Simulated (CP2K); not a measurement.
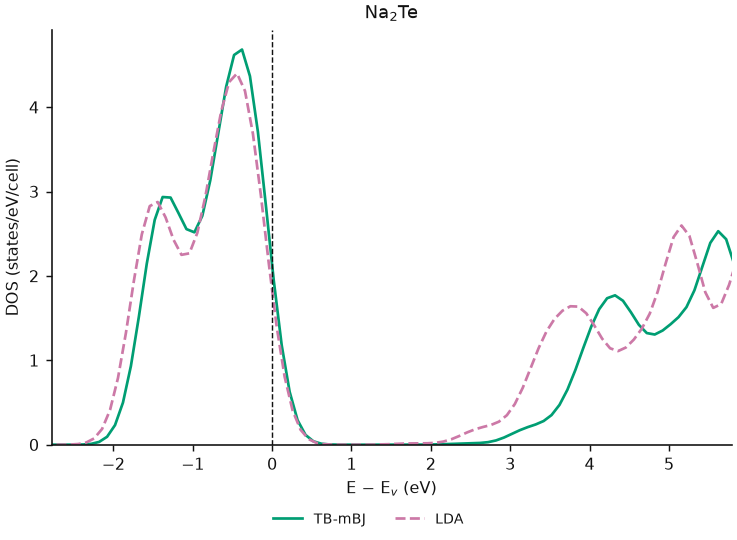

Total densities of states of antifluorite-type Na2Te, space group Fm-3m (No. 225), 3 atoms in the primitive cell (cubic a = 7.314 Å), by two methods on the same cell. The DOS curves are built from the levels of the k mesh with Gaussians 0.55 eV wide, which also blur the band edges; ripples of that width can come from the mesh. Each is counted from its own valence-band top.

### What changes from one method to the other?

TB-mBJ gives a gap of 2.49 eV and LDA gives a gap of 1.79 eV.

Settings. TB-mBJ: POTENTIAL_UZH Te GTH-PBE-q6, Na GTH-PBE-q9; TZVP-MOLOPT-PBE-GTH basis, no spin polarisation, no spin-orbit coupling, 6×6×6 k mesh, Fermi-Dirac smearing of 0.1 eV (CP2K). LDA: GTH_POTENTIALS Te GTH-PADE-q6, Na GTH-PADE-q9; TZVP-MOLOPT-PBE-GTH basis, no spin polarisation, no spin-orbit coupling, 6×6×6 k mesh, Fermi-Dirac smearing of 0.05 eV (CP2K).

Gaps are the smallest over all k points computed. The basis of atomic orbitals isn't converged, which shifts gaps and empty levels. Spin-orbit coupling is left out, which matters for Te. LDA, GGA and most meta-GGA functionals understate gaps. TB-mBJ: this is a model potential without an energy functional, so only levels have meaning. TB-mBJ: the potentials were made for another functional. TB-mBJ: with pseudopotentials the parameter c of TB-mBJ lacks the core density, which can leave the gap too small.

Wall time of the runs with 3 atoms in the input: LDA band structure, 22 s; TB-mBJ band structure, 1.7 min. They ran on 2 threads of AMD EPYC 9R45 (Zen 5). Launch command: `OMP_NUM_THREADS=2 cp2k.psmp -i na2te_bands.inp -o na2te_bands.out`. This isn't a like-for-like benchmark. The hosts were shared with other jobs.
